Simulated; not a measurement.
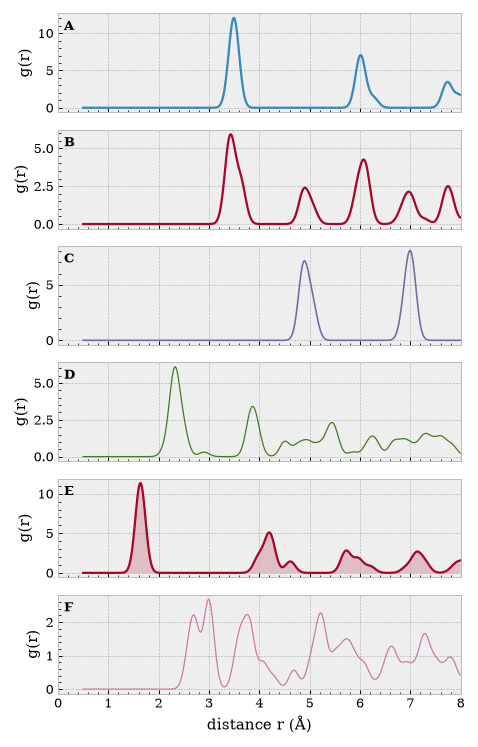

Partial pair correlation functions g(r) computed from the static structure of Cd₃SiO₅, each distance broadened by a Gaussian of σ = 0.10 Å. Basis of the simulation: the geometry relaxed with DFT PBE, scalar-relativistic, plane waves, PAW.

```cif
data_structure
_symmetry_space_group_name_H-M 'P4/nmm:1'
_symmetry_Int_Tables_number 129
_cell_length_a 6.9071
_cell_length_b 6.9071
_cell_length_c 5.0630
_cell_angle_alpha 90.000
_cell_angle_beta 90.000
_cell_angle_gamma 90.000
_cell_volume 241.54
loop_
_atom_site_label
_atom_site_type_symbol
_atom_site_symmetry_multiplicity
_atom_site_Wyckoff_symbol
_atom_site_fract_x
_atom_site_fract_y
_atom_site_fract_z
_atom_site_occupancy
Cd1 Cd 2 c 0.00000 0.50000 0.96679 1
Cd2 Cd 4 e 0.25000 0.25000 0.50000 1
Si1 Si 2 a 0.00000 0.00000 0.00000 1
O1 O 2 c 0.00000 0.50000 0.39278 1
O2 O 8 i 0.31070 0.50000 0.80149 1
```

> Which pair of elements belongs to which panel?

panel A is Cd–Si (first distance 3.46 Å); panel B is Cd–Cd (first distance 3.40 Å); panel C is Si–Si (first distance 4.88 Å); panel D is Cd–O (first distance 2.16 Å); panel E is Si–O (first distance 1.65 Å); panel F is O–O (first distance 2.61 Å).

> Give the first two coordination shells of each pair (distances closer than 0.12 Å counted as one shell; neighbours averaged over all atoms of the first element).

```csv
pair,first shell (Å),neighbours in it,second shell (Å),neighbours in the second
Cd–Si,3.46–3.52,4 Si per Cd,5.99–6.02,6.67
Cd–Cd,3.40–3.45,5.33 Cd per Cd,3.64,2.67
Si–Si,4.88,4 Si per Si,5.06,2
Cd–O,2.16,0.33 O per Cd,2.30–2.34,4
Si–O,1.65,4 O per Si,3.99,4
O–O,2.61–2.73,2.4 O per O,2.98–3.03,3.2
```

Timing: the PBE cell relaxation behind this (18 atoms in its input) took 2.1 min of wall time on one thread of Intel Xeon 6975P-C (Granite Rapids), with a peak memory of 0.8 GiB. The command was `dft run input.yaml --threads 1 --pin off --max-ram 2560MiB --backend cpu --events-out ev --progress --plain --runs-dir out`. The host was shared with other jobs. The program was a development build.
